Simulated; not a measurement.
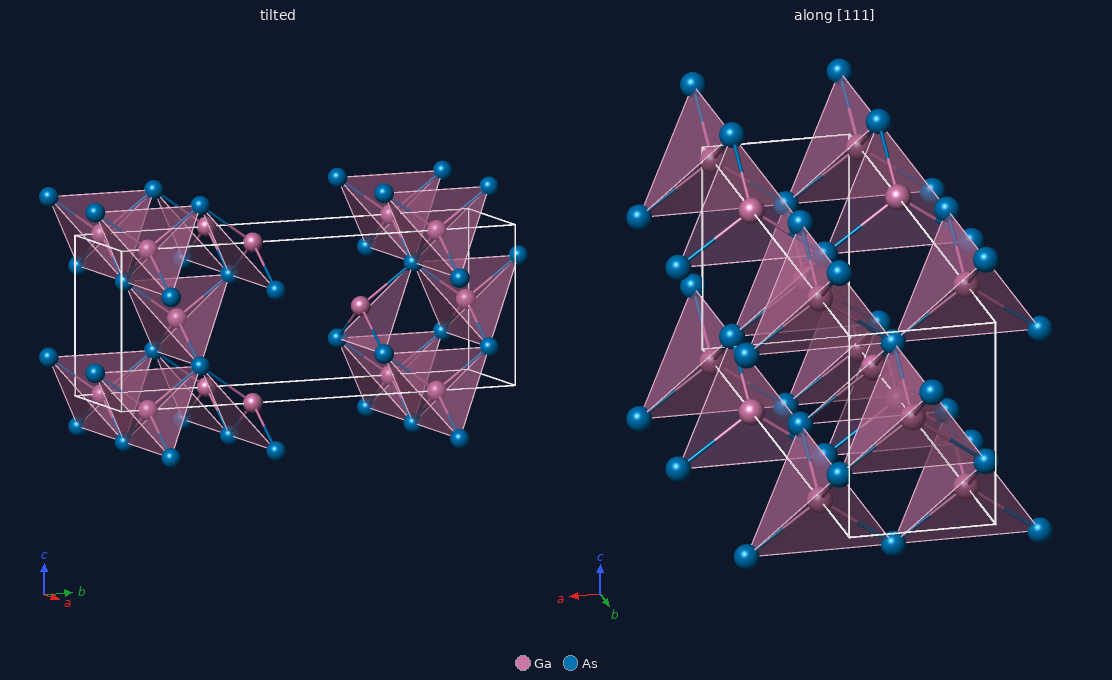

The structure above is drawn in polyhedral style and viewed slightly off an axis and along [111]. Thin lines show the conventional unit cell, with boundary atoms drawn in all their periodic places. Some atoms of the next cells are drawn as well. Cell: a = 4.007 Å, b = 15.020 Å, c = 5.666 Å, α = 90.00°, β = 90.00°, γ = 90.00°.

Caption:

Chemical formula GaAs. Its lattice is primitive orthorhombic, its space group Pmn2_1 (No. 31). It has 12 atoms to the cell (6 Ga, 6 As). Ga takes three kinds of site: 2a with four As in a tetrahedral arrangement at about 2.5 Å; 2a with four As in a tetrahedral arrangement at about 2.5 Å; 2a with three As in a trigonal pyramidal arrangement at about 2.5 Å. As takes three kinds of site: 2a with four Ga in a tetrahedral arrangement at about 2.5 Å; 2a with four Ga in a tetrahedral arrangement at about 2.5 Å; 2a with three Ga in a trigonal pyramidal arrangement at about 2.5 Å. The contacts within bonding distance build GaAs layers parallel to (010).

It goes back to a structure as deposited in the Crystallography Open Database. The crystal was then opened or pressed together across a cut. An electronic-structure calculation with the program was run on it.

At this level of theory the run's own cell isn't at rest (forces up to 1.7 eV/Å), so its distances can differ from those at equilibrium, the more so the softer the solid.

Timing: the r2SCAN single point behind this (12 atoms in its input) needed 99 s (wall time) on 2 threads of AMD EPYC 7R43 (Zen 3), with a peak memory of 1.7 GiB. Launch command: `dft run input.yaml --threads 2 --pin off --max-ram 5120MiB --backend cpu --events-out ev --progress --plain --runs-dir out`. The host was shared with other jobs. The program was a development build.
